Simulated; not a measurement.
# NiSb: geometry relaxation (part 1 of 2)

System: NiSb (P6₃/mmc, 4 atoms in the cell).
Method: DFT PBEsol, scalar-relativistic, plane waves, PAW, no spin polarisation.

The structure derives from an entry of the Crystallography Open Database. Figures and captions count atoms from 1; the log counts them from 0 in places.

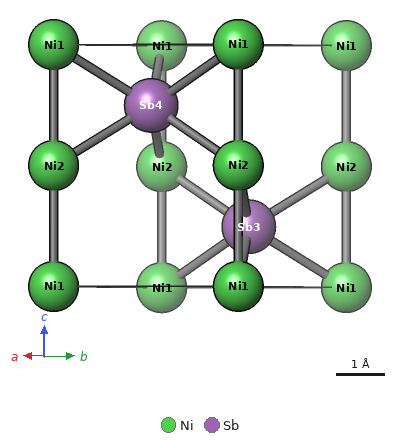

Fig. 1: The input geometry (ball-and-stick view of the cell of the calculation, seen at an oblique angle; atoms are numbered from 1 in the order of the input). An atom can appear more than once, as a periodic image. Near neighbours in the periodic cell (some may lie outside the picture): Ni has 2 Ni at 2.56 Å and 6 Sb at 2.60 Å; Sb has 6 Ni at 2.60 Å.

Summary

| quantity | value |
| --- | --- |
| outcome | converged |
| space group (tolerance 0.01 Å) | P6₃/mmc (194) |
| electrons treated | 66 |
| free energy | −24427.3613 eV |
| Fermi energy | 15.489 eV |
| gap on the k-point mesh | none (metallic) |
| pressure | 0.00 GPa |
| final volume | 67.34 Å³ |
| largest force (length of the vector) at the end | under 0.001 eV/Å |
| final cell | a = 3.916 Å, b = 3.916 Å, c = 5.070 Å, α = 90.00°, β = 90.00°, γ = 120.00° |
| hardware | 1 thread of Intel Xeon @ 2.50GHz (Skylake/Cascade Lake), 16 GiB of memory available, shared host |
| wall time | 74 s |
| peak memory | 0.53 GiB |

Notes

The run has no spin polarisation, so a magnetic state may lie lower.

Input file
```yaml
crystal:
  lattice:
    - [3.928, 0.0, 0.0]
    - [-1.964, 3.4017477861, 0.0]
    - [0.0, 0.0, 5.12]
  atoms:
    - { symbol: Ni, position: [0.0, 0.0, 0.0] }
    - { symbol: Ni, position: [0.0, 0.0, 0.5] }
    - { symbol: Sb, position: [0.3333333333, 0.6666666667, 0.25] }
    - { symbol: Sb, position: [0.6666666667, 0.3333333333, 0.75] }
basis:
  ecutwfc: 420
kpoints:
  mp_grid: { grid: [12, 12, 8] }
hamiltonian:
  xc: pbesol
scf:
  occupations: { method: gaussian, width: 0.1 }
output:
  forces: true
  stress: true
  eigenvalues: true
  write_density: true
  write_potential: true
  elf: true
  volumetric_format: npy
relax:
  adjacent_minimum: "off"
  f_tol: 0.005
  max_steps: 80
  cell: { stress_tol: 0.05 }
```

Launched with:
```bash
dft run input.yaml --threads 1 --pin off --max-ram 2560MiB --backend cpu --events-out ev --progress --plain --runs-dir out
```

Output
```
Engine: dft, x86_64-unknown-linux-gnu
Pseudopotentials: kind: paw
Pseudopotential: Ni, paw, valence charge 18, recommended cutoff 420 eV (normal), Ni.paw
Pseudopotential: Sb, paw, valence charge 15, recommended cutoff 420 eV (normal), Sb.paw
Functional definition: PBEsol
  exchange = pbesol_x
  correlation = pbesol_c
Crystal: 4 atoms, lattice volume = 68.414 Å³
Basis set: ecut = 420 eV, 1385 PW (Γ), exchange–correlation on 54×54×72 points (8 copies of the dense FFT grid, shifted against one another)
Bands: 40, of which v1, the nominal top of the filled ones, is band 33 counted from 1 (32 counted from 0)
Symmetry: 24 space group operations
Space group: P63/mmc (ITA 194), of the structure as read, at distance tolerance 4.1e-5 Å
k-points: 95 of 1152
Non-local potential: Ni, projectors of the file, l = 0: 3, l = 1: 2, l = 2: 3, l = 3: 1
Non-local potential: Sb, projectors of the file, l = 0: 2, l = 1: 2, l = 2: 2, l = 3: 2
PAW form: soft (Blöchl's): semilocal exchange-correlation on the pseudo side does not see the compensation charge
PAW frozen core: Ni, regenerated for the run's functional, and the local potential with it (the file was generated under x = pbe(κ = 0.804, μ = 0.2195149727645171), c = pbe(β = 0.06672455060314922))
PAW frozen core: Sb, regenerated for the run's functional, and the local potential with it (the file was generated under x = pbe(κ = 0.804, μ = 0.2195149727645171), c = pbe(β = 0.06672455060314922))
PAW one-centre angular grid: Ni, 590 points (default); XC on 64 Gauss nodes
PAW one-centre angular grid: Sb, 590 points (default); XC on 64 Gauss nodes
Initial density: superposition of atomic densities (neutral atoms: chi_scale 0, normalization atom), corrected by the library's trained network
Initial wavefunctions: pseudopotential atomic-orbital guess
Functional: x = pbesol(κ = 0.804, μ = 0.12345679012345678), c = pbesol(β = 0.046)
SCF iter   1: F=—  HF=-24427.364792 eV  |F-HF|=—  |Δ(HF+E_count)|=         —  Δρ=1.38e-2  dr2=7.38e-2  ethr=1.77e-3  ⟨swp⟩=6.5  Hψ=15042  notcnv=0  defer=6
preconditioner: auto → Kerker (q_TF=auto, 2.712 Å⁻¹)  [metal: Δε(μ)=0.028 eV  Ē_g=18.065 eV  σ=0.100 eV  W_gap=0.15  n_scr=22 (ndim 8)  ℏωp=31.7 eV  f_vac=0.006  D(μ)=1.73/eV (n_scr^D=8)]
SCF iter   2: F=—  HF=-24427.354485 eV  |F-HF|=—  |Δ(HF+E_count)|=   1.03e-2  Δρ=3.88e-3  dr2=5.98e-3  ethr=1.12e-4  ⟨swp⟩=2.5  Hψ=6516  notcnv=0  defer=87
SCF iter   3: F=—  HF=-24427.353825 eV  |F-HF|=—  |Δ(HF+E_count)|=   6.61e-4  Δρ=9.61e-4  dr2=4.76e-4  ethr=9.06e-6  ⟨swp⟩=1.7  Hψ=4522  notcnv=0  defer=87
SCF iter   4: F=—  HF=-24427.353771 eV  |F-HF|=—  |Δ(HF+E_count)|=   5.33e-5  Δρ=1.39e-4  dr2=1.62e-5  ethr=7.21e-7  ⟨swp⟩=2.2  Hψ=4577  notcnv=0  defer=87
SCF iter   5: F=—  HF=-24427.353773 eV  |F-HF|=—  |Δ(HF+E_count)|=   2.05e-6  Δρ=6.37e-5  dr2=3.89e-6  ethr=2.46e-8  ⟨swp⟩=2.3  Hψ=5844  notcnv=0  defer=87
SCF iter   6: F=—  HF=-24427.353774 eV  |F-HF|=—  |Δ(HF+E_count)|=   4.24e-7  Δρ=2.48e-5  dr2=5.45e-7  ethr=5.89e-9  ⟨swp⟩=2.0  Hψ=4090  notcnv=0  defer=87
SCF iter   7: F=-24427.353774 eV  HF=-24427.353774 eV  |F-HF|=2.04e-8  |Δ(HF+E_count)|=   1.06e-8  Δρ=7.75e-6  dr2=3.59e-8  ethr=1.52e-10  ⟨swp⟩=12.2  Hψ=27802  notcnv=0
SCF 1 converged in 7 iterations: F = -24427.353774 eV  dr2 = 3.59e-8
  greatest PAW one-centre occupation: 1.001 electrons in one spin orbital (limit 2), on the Ni atom at site 1 (counted from 0), in its partial waves of l = 1
relax step   1: F+E_penalty+E_count = -24427.35377376 eV  Δ(F+E_penalty+E_count) = +0.000e0 eV  max|allowed force component| = 2.776e-17 eV/Å  Δτ_max = 0.0000 Å  P = -1.990 GPa  Ω = 68.414 Å³  (7 SCF iters, dr2 threshold 1.00e-7 eV, accepted)
Crystal: 4 atoms, lattice volume = 67.135 Å³
Basis set: ecut = 420 eV, 1301 PW (Γ), exchange–correlation on 54×54×72 points (8 copies of the dense FFT grid, shifted against one another)
Initial density: handed on by an earlier stage of this run
Initial wavefunctions: those handed on with the density
iter 1 solved again at ethr=9.19e-6 eV; its pass at ethr=3.10e-3 eV (dr2=6.07e-3 eV) is discarded
SCF iter   1: F=—  HF=-24427.362568 eV  |F-HF|=—  |Δ(HF+E_count)|=         —  Δρ=2.49e-3  dr2=6.40e-3  ethr=9.19e-6  ⟨swp⟩=1.3  Hψ=17420  notcnv=0
preconditioner: auto → Kerker (q_TF=auto, 2.721 Å⁻¹)  [metal: Δε(μ)=0.010 eV  Ē_g=18.208 eV  σ=0.100 eV  W_gap=0.05  n_scr=22 (ndim 8)  ℏωp=32.0 eV  f_vac=0.003  D(μ)=1.55/eV (n_scr^D=8)]
SCF iter   2: F=—  HF=-24427.361922 eV  |F-HF|=—  |Δ(HF+E_count)|=   6.47e-4  Δρ=1.26e-3  dr2=2.25e-3  ethr=9.19e-6  ⟨swp⟩=1.0  Hψ=3800  notcnv=0
SCF iter   3: F=—  HF=-24427.361445 eV  |F-HF|=—  |Δ(HF+E_count)|=   4.76e-4  Δρ=5.33e-4  dr2=2.70e-4  ethr=3.40e-6  ⟨swp⟩=1.4  Hψ=3908  notcnv=0
SCF iter   4: F=—  HF=-24427.361406 eV  |F-HF|=—  |Δ(HF+E_count)|=   3.96e-5  Δρ=1.76e-4  dr2=1.53e-5  ethr=4.09e-7  ⟨swp⟩=2.0  Hψ=4733  notcnv=0
SCF iter   5: F=—  HF=-24427.361406 eV  |F-HF|=—  |Δ(HF+E_count)|=   3.98e-7  Δρ=3.60e-5  dr2=1.20e-6  ethr=2.32e-8  ⟨swp⟩=1.6  Hψ=4336  notcnv=0
SCF iter   6: F=-24427.361406 eV  HF=-24427.361406 eV  |F-HF|=2.04e-8  |Δ(HF+E_count)|=   4.76e-8  Δρ=1.55e-5  dr2=2.39e-7  ethr=6.06e-10  ⟨swp⟩=9.6  Hψ=28102  notcnv=0
SCF 2 converged in 6 iterations: F = -24427.361406 eV  dr2 = 2.39e-7
  greatest PAW one-centre occupation: 1.001 electrons in one spin orbital (limit 2), on the Ni atom at site 0 (counted from 0), in its partial waves of l = 1
relax step   2: F+E_penalty+E_count = -24427.36140624 eV  Δ(F+E_penalty+E_count) = -7.632e-3 eV  max|allowed force component| = 1.388e-17 eV/Å  Δτ_max = 0.0000 Å  P = +0.394 GPa  Ω = 67.135 Å³  energy of the carried Pulay correction = +5.097e-4 eV  (6 SCF iters, dr2 threshold 4.00e-7 eV, accepted)
Crystal: 4 atoms, lattice volume = 67.335 Å³
Basis set: ecut = 420 eV, 1337 PW (Γ), exchange–correlation on 54×54×72 points (8 copies of the dense FFT grid, shifted against one another)
iter 1 solved again at ethr=2.51e-7 eV; its pass at ethr=3.10e-3 eV (dr2=1.66e-4 eV) is discarded
SCF iter   1: F=—  HF=-24427.361796 eV  |F-HF|=—  |Δ(HF+E_count)|=         —  Δρ=5.44e-4  dr2=1.97e-4  ethr=2.51e-7  ⟨swp⟩=2.0  Hψ=16639  notcnv=0
preconditioner: auto → Kerker (q_TF=auto, 2.719 Å⁻¹)  [metal: Δε(μ)=0.005 eV  Ē_g=18.196 eV  σ=0.100 eV  W_gap=0.03  n_scr=22 (ndim 8)  ℏωp=32.0 eV  f_vac=0.004  D(μ)=1.67/eV (n_scr^D=8)]
SCF iter   2: F=—  HF=-24427.361774 eV  |F-HF|=—  |Δ(HF+E_count)|=   2.18e-5  Δρ=2.39e-4  dr2=5.24e-5  ethr=2.51e-7  ⟨swp⟩=1.0  Hψ=3800  notcnv=0
SCF iter   3: F=—  HF=-24427.361765 eV  |F-HF|=—  |Δ(HF+E_count)|=   9.65e-6  Δρ=1.10e-4  dr2=1.03e-5  ethr=7.94e-8  ⟨swp⟩=1.0  Hψ=3801  notcnv=0
SCF iter   4: F=—  HF=-24427.361763 eV  |F-HF|=—  |Δ(HF+E_count)|=   1.33e-6  Δρ=3.08e-5  dr2=4.29e-7  ethr=1.57e-8  ⟨swp⟩=2.0  Hψ=4293  notcnv=0
iter 5 did not close the SCF: its close was put off for the readings that it lacked (scf_convergence_deferred on its scf_iter line)
SCF iter   5: F=-24427.361763 eV  HF=-24427.361763 eV  |F-HF|=4.37e-9  |Δ(HF+E_count)|=   1.92e-8  Δρ=6.46e-6  dr2=3.09e-8  ethr=6.50e-10  ⟨swp⟩=2.1  Hψ=5376  notcnv=0
SCF iter   6: F=-24427.361763 eV  HF=-24427.361763 eV  |F-HF|=3.38e-10  |Δ(HF+E_count)|=   1.59e-9  Δρ=2.73e-6  dr2=7.23e-9  ethr=4.68e-11  ⟨swp⟩=5.7  Hψ=23601  notcnv=0
SCF 3 converged in 6 iterations: F = -24427.361763 eV  dr2 = 7.23e-9
relax step   3: F+E_penalty+E_count = -24427.36176324 eV  Δ(F+E_penalty+E_count) = -3.570e-4 eV  max|allowed force component| = 5.551e-17 eV/Å  Δτ_max = 0.0000 Å  P = +0.002 GPa  Ω = 67.335 Å³  energy of the carried Pulay correction = +4.304e-4 eV  (6 SCF iters, dr2 threshold 4.00e-7 eV, accepted)
Crystal: 4 atoms, lattice volume = 67.336 Å³
iter 1 solved again at ethr=1.60e-9 eV; its pass at ethr=3.10e-3 eV (dr2=1.06e-6 eV) is discarded
SCF iter   1: F=—  HF=-24427.361776 eV  |F-HF|=—  |Δ(HF+E_count)|=         —  Δρ=7.17e-5  dr2=1.38e-6  ethr=1.60e-9  ⟨swp⟩=3.0  Hψ=19721  notcnv=0
preconditioner: auto → Kerker (q_TF=auto, 2.719 Å⁻¹)  [metal: Δε(μ)=0.007 eV  Ē_g=18.195 eV  σ=0.100 eV  W_gap=0.04  n_scr=22 (ndim 8)  ℏωp=32.0 eV  f_vac=0.004  D(μ)=1.67/eV (n_scr^D=8)]
SCF iter   2: F=—  HF=-24427.361773 eV  |F-HF|=—  |Δ(HF+E_count)|=   2.96e-6  Δρ=3.62e-5  dr2=4.50e-7  ethr=1.60e-9  ⟨swp⟩=1.0  Hψ=3803  notcnv=0
SCF iter   3: F=—  HF=-24427.361772 eV  |F-HF|=—  |Δ(HF+E_count)|=   1.70e-7  Δρ=6.25e-6  dr2=3.14e-8  ethr=6.82e-10  ⟨swp⟩=2.0  Hψ=4671  notcnv=0
iter 4 did not close the SCF: its close was put off for the readings that it lacked (scf_convergence_deferred on its scf_iter line)
SCF iter   4: F=-24427.361772 eV  HF=-24427.361772 eV  |F-HF|=5.38e-9  |Δ(HF+E_count)|=   6.65e-9  Δρ=3.60e-6  dr2=7.27e-9  ethr=4.75e-11  ⟨swp⟩=2.0  Hψ=5200  notcnv=0
iter 5 did not close the SCF: its close was put off for the readings that it lacked (scf_convergence_deferred on its scf_iter line)
SCF iter   5: F=-24427.361772 eV  HF=-24427.361772 eV  |F-HF|=1.46e-11  |Δ(HF+E_count)|=  8.80e-10  Δρ=4.81e-7  dr2=1.54e-10  ethr=1.10e-11  ⟨swp⟩=2.3  Hψ=4924  notcnv=0
SCF iter   6: F=-24427.361772 eV  HF=-24427.361772 eV  |F-HF|=1.46e-11  |Δ(HF+E_count)|=  5.82e-11  Δρ=2.52e-7  dr2=3.53e-11  ethr=1.00e-12  ⟨swp⟩=5.1  Hψ=20185  notcnv=0
SCF 4 converged in 6 iterations: F = -24427.361772 eV  dr2 = 3.53e-11
relax step   4: F+E_penalty+E_count = -24427.36177237 eV  Δ(F+E_penalty+E_count) = -9.128e-6 eV  max|allowed force component| = 8.095e-18 eV/Å  Δτ_max = 0.0000 Å  P = -0.001 GPa  Ω = 67.336 Å³  energy of the carried Pulay correction = +4.300e-4 eV  (6 SCF iters, accepted)
Initial wavefunctions: pseudopotential atomic-orbital guess (no wavefunctions were taken with the density)
iter 1 solved again at ethr=1.10e-7 eV; its pass at ethr=3.10e-3 eV (dr2=7.28e-5 eV) is discarded
SCF iter   1: F=—  HF=-24427.361321 eV  |F-HF|=—  |Δ(HF+E_count)|=         —  Δρ=2.29e-5  dr2=4.37e-8  ethr=1.10e-7  ⟨swp⟩=3.1  Hψ=25685  notcnv=0
SCF iter   2: F=—  HF=-24427.361318 eV  |F-HF|=—  |Δ(HF+E_count)|=   2.96e-6  Δρ=1.43e-5  dr2=5.50e-8  ethr=6.62e-11  ⟨swp⟩=2.6  Hψ=7172  notcnv=0
SCF iter   3: F=—  HF=-24427.361318 eV  |F-HF|=—  |Δ(HF+E_count)|=   4.84e-9  Δρ=4.52e-6  dr2=6.56e-9  ethr=6.62e-11  ⟨swp⟩=1.0  Hψ=3800  notcnv=0
SCF iter   4: F=—  HF=-24427.361318 eV  |F-HF|=—  |Δ(HF+E_count)|=   1.21e-9  Δρ=6.13e-7  dr2=6.65e-11  ethr=9.95e-12  ⟨swp⟩=2.0  Hψ=4846  notcnv=0
iter 5 did not close the SCF: its close was put off for the readings that it lacked (scf_convergence_deferred on its scf_iter line)
SCF iter   5: F=-24427.361318 eV  HF=-24427.361318 eV  |F-HF|=3.64e-12  |Δ(HF+E_count)|=  1.16e-10  Δρ=1.12e-7  dr2=3.60e-12  ethr=1.00e-12  ⟨swp⟩=1.0  Hψ=3800  notcnv=0
SCF iter   6: F=-24427.361318 eV  HF=-24427.361318 eV  |F-HF|=0.00e0  |Δ(HF+E_count)|=  7.28e-12  Δρ=2.90e-8  dr2=7.41e-13  ethr=1.00e-12  ⟨swp⟩=4.3  Hψ=16723  notcnv=0
SCF 5 converged in 6 iterations: F = -24427.361318 eV  dr2 = 7.41e-13
relax step   5: F+E_penalty+E_count = -24427.36131827 eV  Δ(F+E_penalty+E_count) = +4.541e-4 eV  max|allowed force component| = 1.850e-17 eV/Å  Δτ_max = 0.0000 Å  P = +0.005 GPa  Ω = 67.336 Å³  stress off target by 5.52e-3 GPa  SCF on the basis re-selected at this cell (its energy is not comparable with the rows above)  (6 SCF iters)
```

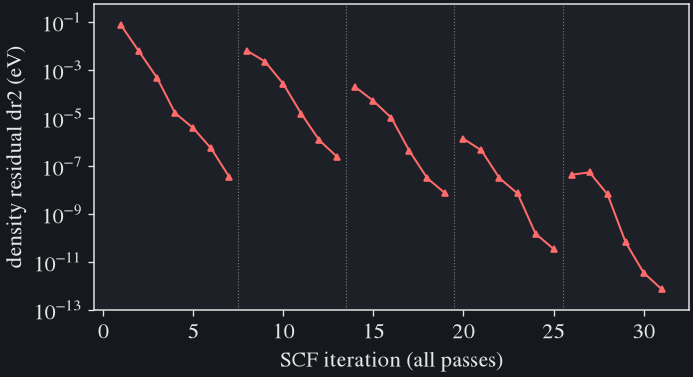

Fig. 2: Convergence of the self-consistent field: density residual dr2 against the SCF iteration. The dotted lines part the SCF passes of the relaxation: geometry steps, rejected trials and re-solves on a re-selected basis. The 5 passes take 6 to 7 iterations each, 31 in all.
